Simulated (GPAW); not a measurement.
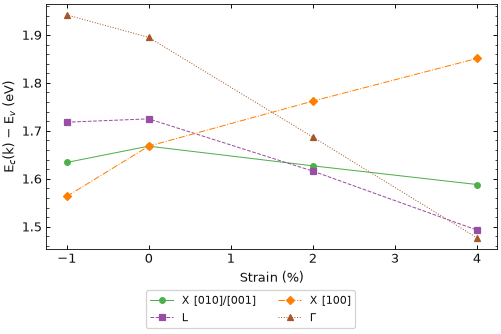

Lowest conduction level at each named k point, counted from the valence-band top at Γ.

System: zincblende GaP, space group F-43m, 2 atoms in the primitive cell; unstrained, cubic a = 5.451 Å. The cell is strained along x by the value listed, with the other lengths fixed. The atoms are relaxed in each cell. Points keep the names of the unstrained cell; those that the strain makes unlike carry their directions on the cubic axes x, y, z. Level of theory: PBE, GPAW PAW data sets (gpaw-data 1.2.1), no spin polarisation, no spin-orbit coupling, 8×8×8 k mesh, 600 eV cutoff, Fermi-Dirac smearing of 0.05 eV; code GPAW 26.7.0.

How does the strain split the X points of the conduction band?

Unstrained, the X points are equivalent. At +4 % the lowest conduction level is 1.59 eV at X [010]/[001] and 1.85 eV at X [100] above the valence top, a splitting of 0.26 eV, or 66 meV for each 1 % of strain on average.

The values:
| strain | X [010]/[001] (eV) | L (eV) | X [100] (eV) | Γ (eV) |
| --- | --- | --- | --- | --- |
| −1 % | 1.63 | 1.72 | 1.56 | 1.94 |
| 0 % | 1.67 | 1.73 | 1.67 | 1.90 |
| +2 % | 1.63 | 1.62 | 1.76 | 1.69 |
| +4 % | 1.59 | 1.49 | 1.85 | 1.48 |

The strain splits the threefold valence top at Γ, and levels count from its highest part. The relaxation stopped at its first step, so nothing moved. Later steps reuse the first step's grids. LDA, GGA and most meta-GGA functionals understate gaps. The potentials hold the d shell of Ga in the core, which widens gaps. Measured GaP has its conduction bottom near X; the order of its valleys hangs on the functional and the volume.

Cost: 4 timed runs behind this (PBE relaxation; inputs of 2 atoms) took 11 to 20 s of wall time each, on one thread of Arm Neoverse V1 or Intel Xeon Platinum 8375C (Ice Lake). The hosts were shared, so the times are rough.
